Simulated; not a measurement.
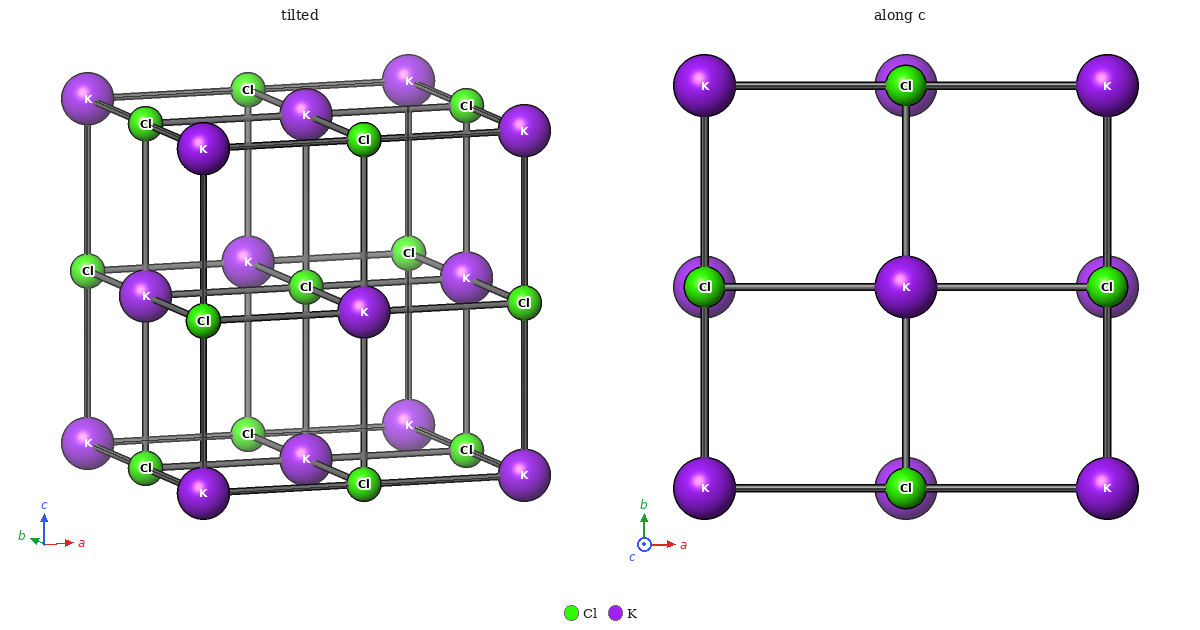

The image is a ball-and-stick drawing of a crystal, viewed slightly off an axis and along the c axis. The frame is the drawn cell (a repeat of the simulation cell); atoms at its boundary are shown with their periodic copies.

KCl, a = 6.182 Å, b = 6.182 Å, c = 6.321 Å, α = 90.00°, β = 90.00°, γ = 90.00°. Strictly the space group is I4/mmm (No. 139, within 0.01 Å). It is a distorted form of a face-centred cubic structure, space group Fm-3m (No. 225) within 0.25 Å: rock salt (NaCl type). Its origin is a structure based on an entry of the Crystallography Open Database. The cell was then strained or its atoms displaced on purpose. A calculation with the program used it as input.

This one geometry was computed with an electronic-structure code (DFT, plane waves, PAW) at three levels of theory: r2SCAN, PBE and HSE06. It was relaxed with r2SCAN and then strained.

Q: How does the band gap change with the level of theory?

A: PBE: a gap of 5.29 eV, direct; r2SCAN: a gap of 5.93 eV, direct; HSE06: a gap of 6.61 eV, direct.

Q: Collect the results in a table.

A:
| level | cutoff (eV) | k-mesh of the run's cell | gap (eV) | pressure (GPa) |
| --- | --- | --- | --- | --- |
| r2SCAN | 500 | 8×8×8 | 5.93 | 0.7 |
| PBE | 420 | 8×8×8 | 5.29 | 1.4 |
| HSE06 | 420 | 6×6×6 | 6.61 | 1.1 |

Gaps are taken on the k-mesh, the band path or extra points of each run.

Wall times with 2 atoms in the input: PBE single point, 5.7 s; r2SCAN single point, 10 s; HSE06 single point, 3.3 min. They ran on 4 threads of AMD EPYC (Zen 3). Launch command: `dft run input.yaml --threads 4 --pin off --max-ram 5529MiB --backend cpu --events-out ev --progress --plain --runs-dir out`. The times give a sense of scale, and aren't a controlled comparison. The hosts were shared with other jobs. The program was a development build.
